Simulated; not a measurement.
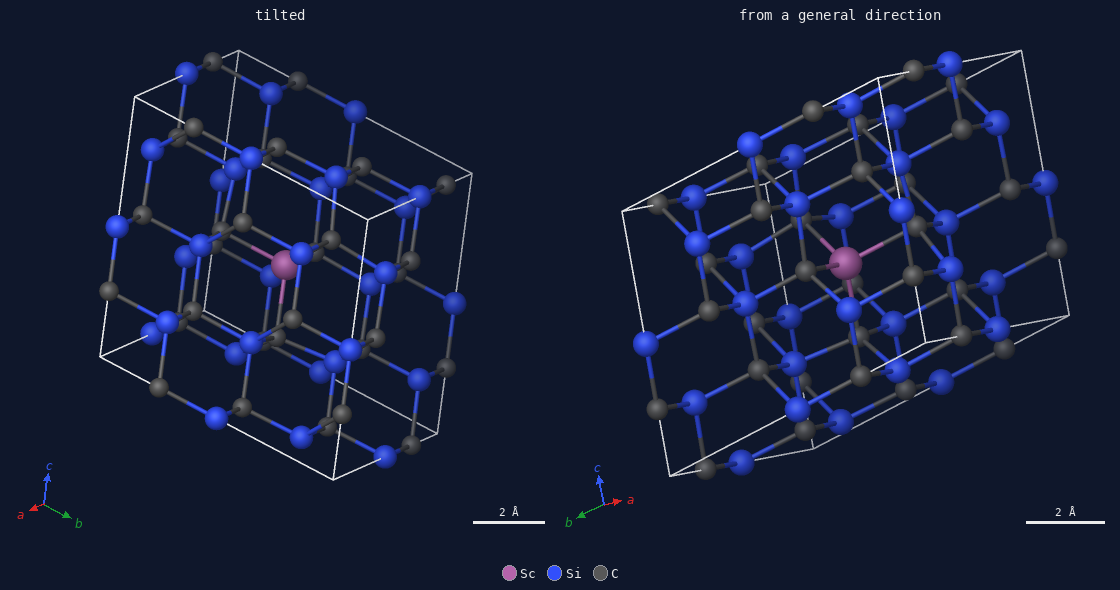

Ball-and-stick drawing of the structure, looking slightly off an axis and from a general direction. The edges of the supercell are marked. The host is SiC, in a cell of 32 sites, and the cell carries a charge of -1.

### Identify the point defect.

Scandium on a silicon site (a substitutional impurity). It is bonded to four C in a tetrahedral arrangement at about 2.1 Å.

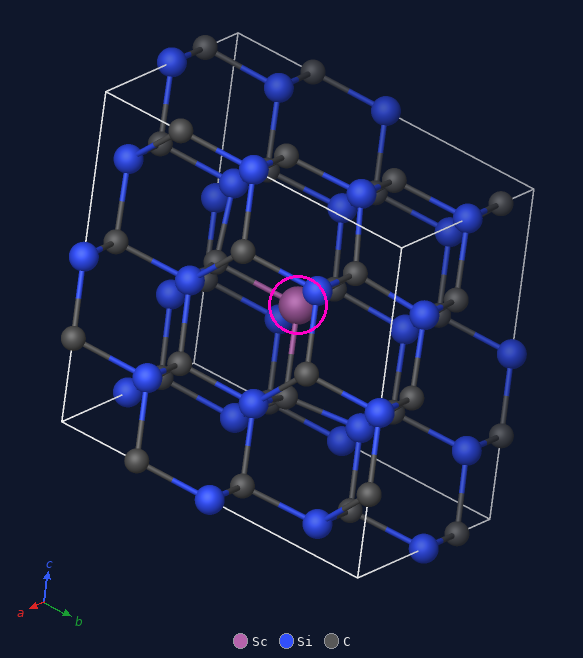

The same cell with a ring at the defect's site.

The atoms were relaxed in the host's cell with the program, DFT PBEsol, scalar-relativistic, plane waves, PAW.

Cost: the PBEsol relaxation behind this (32 atoms in its input) needed 12 s of wall time on 8 threads of Arm Neoverse N1, with a peak memory of 0.71 GiB. The machine was shared, and the program was a development build.
